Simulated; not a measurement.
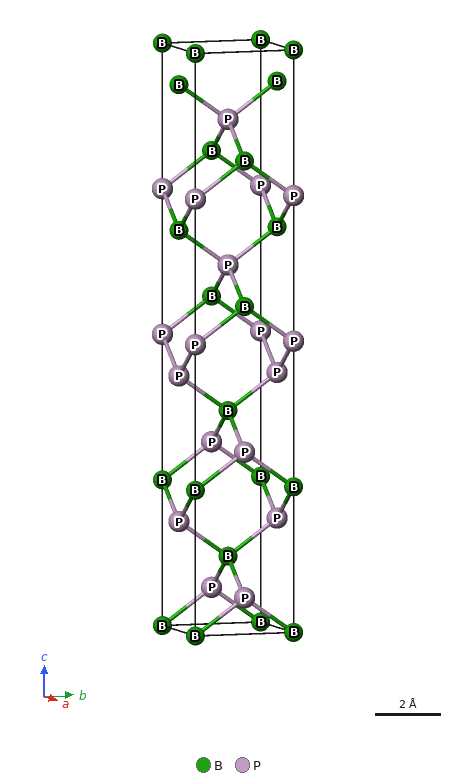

*The starting structure (ball-and-stick view of the cell of the calculation, seen slightly off an axis).*

# Run report: BP, geometry relaxation (part 1 of 3)

BP (interface cell, 16 atoms in the cell), computed with DFT PBE, scalar-relativistic, plane waves, PAW, no spin polarisation.

The structure derives from an entry of the Crystallography Open Database. It belongs to a series of runs on one base structure; here: antiphase boundary on (0 0 1), species swapped.

The program's output
```
Engine: dft, x86_64-unknown-linux-gnu
Pseudopotentials: kind: paw
Pseudopotential: B, paw, valence charge 3, recommended cutoff 420 eV (normal), B.paw
Pseudopotential: P, paw, valence charge 5, recommended cutoff 420 eV (normal), P.paw
Functional definition: PBE
  parameter kappa = 0.804
  parameter beta = 0.06672455060314922
  exchange = pbe_x(kappa = kappa, mu = beta*pi^2/3)
  correlation = pbe_c(beta = beta)
Crystal: 16 atoms, lattice volume = 188.182 Å³
Basis set: ecut = 420 eV, 3677 PW (Γ), exchange–correlation on 48×48×250 points (8 copies of the dense FFT grid, shifted against one another)
Bands: 48, of which v1, the nominal top of the filled ones, is band 32 counted from 1 (31 counted from 0)
Symmetry: 8 space group operations
Space group: Pmma (ITA 51), of the structure as read, at distance tolerance 5.7e-5 Å
k-points: 50 of 128
Non-local potential: B, projectors of the file, l = 0: 2, l = 1: 2, l = 2: 1
Non-local potential: P, projectors of the file, l = 0: 2, l = 1: 2, l = 2: 2
PAW form: soft (Blöchl's): semilocal exchange-correlation on the pseudo side does not see the compensation charge
PAW one-centre angular grid: B, 110 points (default); XC on 64 Gauss nodes
PAW one-centre angular grid: P, 110 points (default); XC on 64 Gauss nodes
Initial density: superposition of atomic densities (neutral atoms: chi_scale 0, normalization atom), corrected by the library's trained network
Initial wavefunctions: pseudopotential atomic-orbital guess
Functional: x = pbe(κ = 0.804, μ = 0.2195149727645171), c = pbe(β = 0.06672455060314922)
SCF iter   1: F=—  HF=-7295.664600 eV  |F-HF|=—  |Δ(HF+E_count)|=         —  Δρ=7.86e-3  dr2=4.31e0  ethr=1.77e-3  ⟨swp⟩=8.3  Hψ=13410  notcnv=0  defer=138
preconditioner: auto → Kerker (q_TF=auto, 2.279 Å⁻¹)  [metal: Δε(μ)=0.005 eV  Ē_g=10.555 eV  σ=0.050 eV  W_gap=0.05  n_scr=40 (ndim 8)  ℏωp=21.7 eV  f_vac=0.000  D(μ)=2.15/eV (n_scr^D=8)]
SCF iter   2: F=—  HF=-7295.570947 eV  |F-HF|=—  |Δ(HF+E_count)|=   9.37e-2  Δρ=5.64e-3  dr2=1.26e0  ethr=1.77e-3  ⟨swp⟩=1.0  Hψ=2802  notcnv=0  defer=155
SCF iter   3: F=—  HF=-7295.504957 eV  |F-HF|=—  |Δ(HF+E_count)|=   6.60e-2  Δρ=2.29e-3  dr2=4.47e-1  ethr=1.77e-3  ⟨swp⟩=1.7  Hψ=2023  notcnv=0  defer=155
SCF iter   4: F=—  HF=-7295.490372 eV  |F-HF|=—  |Δ(HF+E_count)|=   1.46e-2  Δρ=1.59e-3  dr2=3.08e-2  ethr=6.98e-4  ⟨swp⟩=2.2  Hψ=2491  notcnv=0  defer=295
SCF iter   5: F=—  HF=-7295.487172 eV  |F-HF|=—  |Δ(HF+E_count)|=   3.20e-3  Δρ=9.60e-4  dr2=2.24e-2  ethr=4.81e-5  ⟨swp⟩=2.2  Hψ=3335  notcnv=0  defer=467
SCF iter   6: F=—  HF=-7295.486608 eV  |F-HF|=—  |Δ(HF+E_count)|=   5.63e-4  Δρ=2.45e-4  dr2=3.43e-4  ethr=3.50e-5  ⟨swp⟩=1.3  Hψ=1992  notcnv=0  defer=467
SCF iter   7: F=—  HF=-7295.486571 eV  |F-HF|=—  |Δ(HF+E_count)|=   3.78e-5  Δρ=6.45e-5  dr2=2.44e-5  ethr=5.35e-7  ⟨swp⟩=2.3  Hψ=3187  notcnv=0  defer=467
SCF iter   8: F=—  HF=-7295.486563 eV  |F-HF|=—  |Δ(HF+E_count)|=   8.05e-6  Δρ=1.56e-5  dr2=3.89e-6  ethr=3.81e-8  ⟨swp⟩=2.4  Hψ=3417  notcnv=0  defer=467
SCF iter   9: F=—  HF=-7295.486562 eV  |F-HF|=—  |Δ(HF+E_count)|=   9.29e-8  Δρ=4.88e-6  dr2=2.59e-7  ethr=6.08e-9  ⟨swp⟩=2.0  Hψ=2607  notcnv=0  defer=467
SCF iter  10: F=-7295.486562 eV  HF=-7295.486562 eV  |F-HF|=4.13e-8  |Δ(HF+E_count)|=   2.24e-8  Δρ=1.88e-6  dr2=5.03e-8  ethr=1.56e-10  ⟨swp⟩=21.2  Hψ=22275  notcnv=0
SCF 1 converged in 10 iterations: F = -7295.486562 eV  dr2 = 5.03e-8
  greatest PAW one-centre occupation: 0.789 electrons in one spin orbital (limit 2), on the P atom at site 8 (counted from 0), in its partial waves of l = 0
relax step   1: F+E_penalty+E_count = -7295.48656237 eV  Δ(F+E_penalty+E_count) = +0.000e0 eV  max|allowed force component| = 5.149e0 eV/Å  Δτ_max = 0.0000 Å  P = +3.412 GPa  Ω = 188.182 Å³  fix = [a, b, alpha, beta, gamma]  reactions: a +7.955, b +0.332 GPa  (10 SCF iters, dr2 threshold 1.00e-7 eV, accepted)
Crystal: 16 atoms, lattice volume = 188.475 Å³
Initial density: handed on by an earlier stage of this run
Initial wavefunctions: those handed on with the density
SCF iter   1: F=—  HF=-7296.638221 eV  |F-HF|=—  |Δ(HF+E_count)|=         —  Δρ=1.73e-2  dr2=2.29e0  ethr=3.10e-3  ⟨swp⟩=6.2  Hψ=10089  notcnv=0  defer=38
preconditioner: auto → Resta (q_TF=auto, 2.279 Å⁻¹)  ε∞=5.3  [insulator: Δε(μ)=0.076 eV  Ē_g=10.477 eV  σ=0.050 eV  W_gap=0.72  n_scr=40 (ndim 8)  ℏωp=21.6 eV  f_vac=0.000  D(μ)=1.58/eV (n_scr^D=6)  ε∞_Penn≈5.3]
SCF iter   2: F=—  HF=-7296.469979 eV  |F-HF|=—  |Δ(HF+E_count)|=   1.68e-1  Δρ=7.95e-3  dr2=1.05e-1  ethr=3.10e-3  ⟨swp⟩=1.3  Hψ=2821  notcnv=0  defer=92
preconditioner: auto → Kerker (q_TF=auto, 2.279 Å⁻¹)  [metal: Δε(μ)=0.047 eV  Ē_g=10.430 eV  σ=0.050 eV  W_gap=0.50  n_scr=40 (ndim 8)  ℏωp=21.6 eV  f_vac=0.000  D(μ)=2.27/eV (n_scr^D=8)]
SCF iter   3: F=—  HF=-7296.454883 eV  |F-HF|=—  |Δ(HF+E_count)|=   1.51e-2  Δρ=3.11e-3  dr2=8.84e-2  ethr=1.64e-4  ⟨swp⟩=3.2  Hψ=3178  notcnv=0  defer=491
SCF iter   4: F=—  HF=-7296.450395 eV  |F-HF|=—  |Δ(HF+E_count)|=   4.49e-3  Δρ=1.29e-3  dr2=3.00e-3  ethr=1.38e-4  ⟨swp⟩=1.2  Hψ=1956  notcnv=0  defer=491
SCF iter   5: F=—  HF=-7296.449918 eV  |F-HF|=—  |Δ(HF+E_count)|=   4.77e-4  Δρ=5.02e-4  dr2=5.22e-4  ethr=4.69e-6  ⟨swp⟩=2.4  Hψ=3187  notcnv=0  defer=491
SCF iter   6: F=—  HF=-7296.449841 eV  |F-HF|=—  |Δ(HF+E_count)|=   7.72e-5  Δρ=8.08e-5  dr2=5.63e-5  ethr=8.16e-7  ⟨swp⟩=2.6  Hψ=3852  notcnv=0  defer=491
SCF iter   7: F=—  HF=-7296.449839 eV  |F-HF|=—  |Δ(HF+E_count)|=   2.46e-6  Δρ=1.59e-5  dr2=1.80e-6  ethr=8.80e-8  ⟨swp⟩=2.5  Hψ=2794  notcnv=0  defer=483
SCF iter   8: F=-7296.449839 eV  HF=-7296.449839 eV  |F-HF|=1.32e-7  |Δ(HF+E_count)|=   2.93e-9  Δρ=4.03e-6  dr2=1.79e-7  ethr=2.50e-9  ⟨swp⟩=20.9  Hψ=23883  notcnv=0
SCF 2 converged in 8 iterations: F = -7296.449839 eV  dr2 = 1.79e-7
  greatest PAW one-centre occupation: 0.785 electrons in one spin orbital (limit 2), on the P atom at site 8 (counted from 0), in its partial waves of l = 0
relax step   2: F+E_penalty+E_count = -7296.44983865 eV  Δ(F+E_penalty+E_count) = -9.633e-1 eV  max|allowed force component| = 1.870e0 eV/Å  Δτ_max = 0.1248 Å  P = +0.741 GPa  Ω = 188.475 Å³  energy of the carried Pulay correction = -2.300e-4 eV  fix = [a, b, alpha, beta, gamma]  reactions: a +0.162, b +1.362 GPa  (8 SCF iters, dr2 threshold 1.60e-6 eV, accepted)
Crystal: 16 atoms, lattice volume = 187.851 Å³
iter 1 solved again at ethr=2.14e-3 eV; its pass at ethr=3.10e-3 eV (dr2=1.37e0 eV) is discarded
SCF iter   1: F=—  HF=-7296.715561 eV  |F-HF|=—  |Δ(HF+E_count)|=         —  Δρ=1.64e-2  dr2=1.31e0  ethr=2.14e-3  ⟨swp⟩=2.1  Hψ=12614  notcnv=0
preconditioner: auto → Kerker (q_TF=auto, 2.280 Å⁻¹)  [metal: Δε(μ)=0.013 eV  Ē_g=10.432 eV  σ=0.050 eV  W_gap=0.15  n_scr=40 (ndim 8)  ℏωp=21.7 eV  f_vac=0.000  D(μ)=3.55/eV (n_scr^D=10)]
SCF iter   2: F=—  HF=-7296.622167 eV  |F-HF|=—  |Δ(HF+E_count)|=   9.34e-2  Δρ=8.78e-3  dr2=1.59e-1  ethr=2.04e-3  ⟨swp⟩=1.4  Hψ=2507  notcnv=0
SCF iter   3: F=—  HF=-7296.594816 eV  |F-HF|=—  |Δ(HF+E_count)|=   2.74e-2  Δρ=1.85e-3  dr2=7.73e-3  ethr=2.48e-4  ⟨swp⟩=2.6  Hψ=3637  notcnv=0  defer=184
SCF iter   4: F=—  HF=-7296.593750 eV  |F-HF|=—  |Δ(HF+E_count)|=   1.07e-3  Δρ=4.02e-4  dr2=1.79e-3  ethr=1.21e-5  ⟨swp⟩=2.6  Hψ=3540  notcnv=0  defer=185
SCF iter   5: F=—  HF=-7296.593740 eV  |F-HF|=—  |Δ(HF+E_count)|=   1.02e-5  Δρ=1.29e-4  dr2=2.16e-4  ethr=2.80e-6  ⟨swp⟩=1.2  Hψ=2094  notcnv=0  defer=185
SCF iter   6: F=—  HF=-7296.593722 eV  |F-HF|=—  |Δ(HF+E_count)|=   1.84e-5  Δρ=4.21e-5  dr2=1.31e-5  ethr=3.37e-7  ⟨swp⟩=1.9  Hψ=2430  notcnv=0  defer=188
SCF iter   7: F=-7296.593720 eV  HF=-7296.593721 eV  |F-HF|=1.03e-6  |Δ(HF+E_count)|=   4.63e-7  Δρ=9.37e-6  dr2=1.23e-6  ethr=2.50e-9  ⟨swp⟩=18.9  Hψ=24269  notcnv=0
the search or the solves at the SCF's close seem to have found levels that the self-consistency loop had missed (the run counts 1). By its estimate they hold under 1e-12 electrons; where the run keeps them, the occupations were computed again with them
SCF 3 converged in 7 iterations: F = -7296.593720 eV  dr2 = 1.23e-6
  Residual-converged pass: ⟨swp⟩=1.1  Hψ=2603  notcnv=0  max |occ|·‖R‖ = 7.0e-9 eV (tolerance 1.0e-8 eV)  dr2=1.23e-6  dr2_onsite=5.03e-9  max |Δocc| = 5.5e-10
  greatest PAW one-centre occupation: 0.784 electrons in one spin orbital (limit 2), on the P atom at site 8 (counted from 0), in its partial waves of l = 0
relax step   3: F+E_penalty+E_count = -7296.59372030 eV  Δ(F+E_penalty+E_count) = -1.439e-1 eV  max|allowed force component| = 5.562e-1 eV/Å  Δτ_max = 0.1073 Å  P = +0.538 GPa  Ω = 187.851 Å³  energy of the carried Pulay correction = +2.609e-4 eV  fix = [a, b, alpha, beta, gamma]  reactions: a -0.864, b +1.195 GPa  (7 SCF iters, dr2 threshold 1.60e-6 eV, accepted)
Crystal: 16 atoms, lattice volume = 189.403 Å³
Basis set: ecut = 420 eV, 3693 PW (Γ), exchange–correlation on 48×48×250 points (8 copies of the dense FFT grid, shifted against one another)
iter 1 solved again at ethr=1.66e-3 eV; its pass at ethr=3.10e-3 eV (dr2=1.06e0 eV) is discarded
SCF iter   1: F=—  HF=-7296.649712 eV  |F-HF|=—  |Δ(HF+E_count)|=         —  Δρ=6.02e-3  dr2=1.06e0  ethr=1.66e-3  ⟨swp⟩=2.2  Hψ=10959  notcnv=0
preconditioner: auto → Kerker (q_TF=auto, 2.277 Å⁻¹)  [metal: Δε(μ)=0.009 eV  Ē_g=10.355 eV  σ=0.050 eV  W_gap=0.11  n_scr=40 (ndim 8)  ℏωp=21.6 eV  f_vac=0.000  D(μ)=3.78/eV (n_scr^D=10)]
SCF iter   2: F=—  HF=-7296.628022 eV  |F-HF|=—  |Δ(HF+E_count)|=   2.17e-2  Δρ=2.60e-3  dr2=9.58e-3  ethr=1.66e-3  ⟨swp⟩=1.4  Hψ=2472  notcnv=0
SCF iter   3: F=—  HF=-7296.626454 eV  |F-HF|=—  |Δ(HF+E_count)|=   1.57e-3  Δρ=1.37e-3  dr2=2.69e-3  ethr=1.50e-5  ⟨swp⟩=2.5  Hψ=3667  notcnv=0
SCF iter   4: F=—  HF=-7296.626013 eV  |F-HF|=—  |Δ(HF+E_count)|=   4.41e-4  Δρ=1.42e-4  dr2=7.53e-5  ethr=4.20e-6  ⟨swp⟩=2.6  Hψ=3747  notcnv=0
SCF iter   5: F=—  HF=-7296.625995 eV  |F-HF|=—  |Δ(HF+E_count)|=   1.73e-5  Δρ=5.35e-5  dr2=3.77e-5  ethr=1.18e-7  ⟨swp⟩=2.2  Hψ=3265  notcnv=0
SCF iter   6: F=—  HF=-7296.625996 eV  |F-HF|=—  |Δ(HF+E_count)|=   5.76e-7  Δρ=2.24e-5  dr2=4.70e-6  ethr=5.89e-8  ⟨swp⟩=1.2  Hψ=2433  notcnv=0
SCF iter   7: F=-7296.625996 eV  HF=-7296.625996 eV  |F-HF|=2.33e-7  |Δ(HF+E_count)|=   8.80e-8  Δρ=5.31e-6  dr2=3.24e-7  ethr=2.50e-9  ⟨swp⟩=16.2  Hψ=21138  notcnv=0
the search or the solves at the SCF's close seem to have found levels that the self-consistency loop had missed (the run counts 1). By its estimate they hold under 1e-12 electrons; where the run keeps them, the occupations were computed again with them
SCF 4 converged in 7 iterations: F = -7296.625996 eV  dr2 = 3.24e-7
relax step   4: F+E_penalty+E_count = -7296.62599576 eV  Δ(F+E_penalty+E_count) = -3.228e-2 eV  max|allowed force component| = 2.082e-1 eV/Å  Δτ_max = 0.0450 Å  P = -0.620 GPa  Ω = 189.403 Å³  energy of the carried Pulay correction = -9.584e-4 eV  fix = [a, b, alpha, beta, gamma]  reactions: a -1.721, b -0.041 GPa  (7 SCF iters, dr2 threshold 1.60e-6 eV, accepted)
Crystal: 16 atoms, lattice volume = 189.366 Å³
iter 1 solved again at ethr=3.49e-5 eV; its pass at ethr=3.10e-3 eV (dr2=2.24e-2 eV) is discarded
SCF iter   1: F=—  HF=-7296.634839 eV  |F-HF|=—  |Δ(HF+E_count)|=         —  Δρ=2.24e-3  dr2=2.21e-2  ethr=3.49e-5  ⟨swp⟩=2.8  Hψ=8852  notcnv=0
preconditioner: auto → Kerker (q_TF=auto, 2.277 Å⁻¹)  [metal: Δε(μ)=0.008 eV  Ē_g=10.377 eV  σ=0.050 eV  W_gap=0.09  n_scr=40 (ndim 8)  ℏωp=21.6 eV  f_vac=0.000  D(μ)=6.36/eV (n_scr^D=50)]
SCF iter   2: F=—  HF=-7296.632955 eV  |F-HF|=—  |Δ(HF+E_count)|=   1.88e-3  Δρ=1.24e-3  dr2=8.74e-3  ethr=3.45e-5  ⟨swp⟩=1.1  Hψ=2405  notcnv=0
SCF iter   3: F=—  HF=-7296.632077 eV  |F-HF|=—  |Δ(HF+E_count)|=   8.79e-4  Δρ=1.82e-4  dr2=5.98e-5  ethr=1.36e-5  ⟨swp⟩=1.8  Hψ=2530  notcnv=0
SCF iter   4: F=—  HF=-7296.632054 eV  |F-HF|=—  |Δ(HF+E_count)|=   2.32e-5  Δρ=4.44e-5  dr2=1.10e-4  ethr=9.35e-8  ⟨swp⟩=2.6  Hψ=3823  notcnv=0
SCF iter   5: F=—  HF=-7296.632052 eV  |F-HF|=—  |Δ(HF+E_count)|=   1.80e-6  Δρ=1.84e-5  dr2=1.91e-5  ethr=9.35e-8  ⟨swp⟩=1.0  Hψ=2402  notcnv=0
SCF iter   6: F=-7296.632050 eV  HF=-7296.632051 eV  |F-HF|=1.00e-6  |Δ(HF+E_count)|=   2.68e-7  Δρ=6.35e-6  dr2=1.09e-6  ethr=2.50e-9  ⟨swp⟩=15.8  Hψ=21464  notcnv=0
SCF 5 converged in 6 iterations: F = -7296.632050 eV  dr2 = 1.09e-6
relax step   5: F+E_penalty+E_count = -7296.63205048 eV  Δ(F+E_penalty+E_count) = -6.055e-3 eV  max|allowed force component| = 8.635e-2 eV/Å  Δτ_max = 0.0176 Å  P = -0.535 GPa  Ω = 189.366 Å³  energy of the carried Pulay correction = -9.291e-4 eV  fix = [a, b, alpha, beta, gamma]  reactions: a -1.774, b +0.136 GPa  (6 SCF iters, dr2 threshold 1.60e-6 eV, accepted)
Crystal: 16 atoms, lattice volume = 189.456 Å³
iter 1 solved again at ethr=7.04e-5 eV; its pass at ethr=3.10e-3 eV (dr2=4.50e-2 eV) is discarded
SCF iter   1: F=—  HF=-7296.635782 eV  |F-HF|=—  |Δ(HF+E_count)|=         —  Δρ=1.81e-3  dr2=4.51e-2  ethr=7.04e-5  ⟨swp⟩=2.2  Hψ=7162  notcnv=0
preconditioner: auto → Kerker (q_TF=auto, 2.277 Å⁻¹)  [metal: Δε(μ)=0.018 eV  Ē_g=10.373 eV  σ=0.050 eV  W_gap=0.20  n_scr=40 (ndim 8)  ℏωp=21.6 eV  f_vac=0.000  D(μ)=5.22/eV (n_scr^D=40)]
SCF iter   2: F=—  HF=-7296.634047 eV  |F-HF|=—  |Δ(HF+E_count)|=   1.73e-3  Δρ=5.48e-4  dr2=8.57e-4  ethr=7.04e-5  ⟨swp⟩=1.0  Hψ=2401  notcnv=0
SCF iter   3: F=—  HF=-7296.633918 eV  |F-HF|=—  |Δ(HF+E_count)|=   1.29e-4  Δρ=2.99e-4  dr2=1.94e-4  ethr=1.34e-6  ⟨swp⟩=1.7  Hψ=2521  notcnv=0
SCF iter   4: F=—  HF=-7296.633850 eV  |F-HF|=—  |Δ(HF+E_count)|=   6.85e-5  Δρ=4.04e-5  dr2=1.05e-5  ethr=3.04e-7  ⟨swp⟩=2.1  Hψ=3710  notcnv=0
SCF iter   5: F=—  HF=-7296.633849 eV  |F-HF|=—  |Δ(HF+E_count)|=   4.67e-7  Δρ=2.10e-5  dr2=1.40e-5  ethr=1.64e-8  ⟨swp⟩=2.4  Hψ=3473  notcnv=0
SCF iter   6: F=-7296.633849 eV  HF=-7296.633849 eV  |F-HF|=1.17e-7  |Δ(HF+E_count)|=   4.00e-7  Δρ=4.20e-6  dr2=1.56e-7  ethr=7.28e-10  ⟨swp⟩=15.8  Hψ=20967  notcnv=0
SCF 6 converged in 6 iterations: F = -7296.633849 eV  dr2 = 1.56e-7
relax step   6: F+E_penalty+E_count = -7296.63384890 eV  Δ(F+E_penalty+E_count) = -1.798e-3 eV  max|allowed force component| = 6.678e-2 eV/Å  Δτ_max = 0.0099 Å  P = -0.540 GPa  Ω = 189.456 Å³  energy of the carried Pulay correction = -9.999e-4 eV  fix = [a, b, alpha, beta, gamma]  reactions: a -1.984, b +0.215 GPa  (6 SCF iters, dr2 threshold 4.66e-7 eV, accepted)
Crystal: 16 atoms, lattice volume = 190.742 Å³
Basis set: ecut = 420 eV, 3725 PW (Γ), exchange–correlation on 48×48×250 points (8 copies of the dense FFT grid, shifted against one another)
SCF iter   1: F=—  HF=-7296.693413 eV  |F-HF|=—  |Δ(HF+E_count)|=         —  Δρ=1.33e-2  dr2=3.73e0  ethr=3.10e-3  ⟨swp⟩=6.3  Hψ=7916  notcnv=0  defer=56
preconditioner: auto → Resta (q_TF=auto, 2.274 Å⁻¹)  ε∞=5.3  [insulator: Δε(μ)=0.056 eV  Ē_g=10.353 eV  σ=0.050 eV  W_gap=0.50  n_scr=40 (ndim 8)  ℏωp=21.5 eV  f_vac=0.000  D(μ)=1.58/eV (n_scr^D=6)  ε∞_Penn≈5.3]
SCF iter   2: F=—  HF=-7296.590708 eV  |F-HF|=—  |Δ(HF+E_count)|=   1.03e-1  Δρ=4.78e-3  dr2=1.09e0  ethr=3.10e-3  ⟨swp⟩=1.1  Hψ=2813  notcnv=0  defer=157
preconditioner: auto → Kerker (q_TF=auto, 2.274 Å⁻¹)  [metal: Δε(μ)=0.032 eV  Ē_g=10.404 eV  σ=0.050 eV  W_gap=0.33  n_scr=40 (ndim 8)  ℏωp=21.5 eV  f_vac=0.000  D(μ)=4.73/eV (n_scr^D=32)]
SCF iter   3: F=—  HF=-7296.569607 eV  |F-HF|=—  |Δ(HF+E_count)|=   2.11e-2  Δρ=2.52e-3  dr2=3.05e-2  ethr=1.71e-3  ⟨swp⟩=1.1  Hψ=1918  notcnv=0  defer=291
SCF iter   4: F=—  HF=-7296.566059 eV  |F-HF|=—  |Δ(HF+E_count)|=   3.55e-3  Δρ=6.91e-4  dr2=9.37e-3  ethr=4.77e-5  ⟨swp⟩=2.1  Hψ=2496  notcnv=0  defer=480
SCF iter   5: F=—  HF=-7296.565559 eV  |F-HF|=—  |Δ(HF+E_count)|=   5.00e-4  Δρ=2.16e-4  dr2=1.54e-3  ethr=1.46e-5  ⟨swp⟩=1.5  Hψ=1983  notcnv=0  defer=480
SCF iter   6: F=—  HF=-7296.565483 eV  |F-HF|=—  |Δ(HF+E_count)|=   7.63e-5  Δρ=7.68e-5  dr2=3.94e-5  ethr=2.40e-6  ⟨swp⟩=2.0  Hψ=2225  notcnv=0  defer=480
SCF iter   7: F=—  HF=-7296.565460 eV  |F-HF|=—  |Δ(HF+E_count)|=   2.27e-5  Δρ=2.42e-5  dr2=3.86e-6  ethr=6.16e-8  ⟨swp⟩=2.1  Hψ=3274  notcnv=0  defer=466
SCF iter   8: F=—  HF=-7296.565460 eV  |F-HF|=—  |Δ(HF+E_count)|=   9.87e-9  Δρ=6.66e-6  dr2=5.86e-7  ethr=6.04e-9  ⟨swp⟩=2.3  Hψ=3198  notcnv=0  defer=466
SCF iter   9: F=-7296.565460 eV  HF=-7296.565460 eV  |F-HF|=9.92e-8  |Δ(HF+E_count)|=   4.30e-8  Δρ=2.78e-6  dr2=1.11e-7  ethr=4.36e-10  ⟨swp⟩=19.9  Hψ=21815  notcnv=0
SCF 7 converged in 9 iterations: F = -7296.565460 eV  dr2 = 1.11e-7
relax step   7: F+E_penalty+E_count = -7296.56546019 eV  Δ(F+E_penalty+E_count) = +6.839e-2 eV  max|allowed force component| = 9.183e-1 eV/Å  Δτ_max = 0.0885 Å  P = -1.009 GPa  Ω = 190.742 Å³  energy of the carried Pulay correction = -2.002e-3 eV  fix = [a, b, alpha, beta, gamma]  (9 SCF iters, dr2 threshold 2.79e-7 eV, rejected (line search))
```

Timing: the PBE cell relaxation behind this (16 atoms in its input) needed 5.1 min on 2 threads of Intel Xeon at 2.7 GHz, with a peak memory of 0.74 GiB. The command was `dft run input.yaml --threads 2 --pin off --max-ram 5120MiB --backend cpu --events-out ev --progress --plain --runs-dir out`. The host was shared, so the time is rough. The program was a development build.
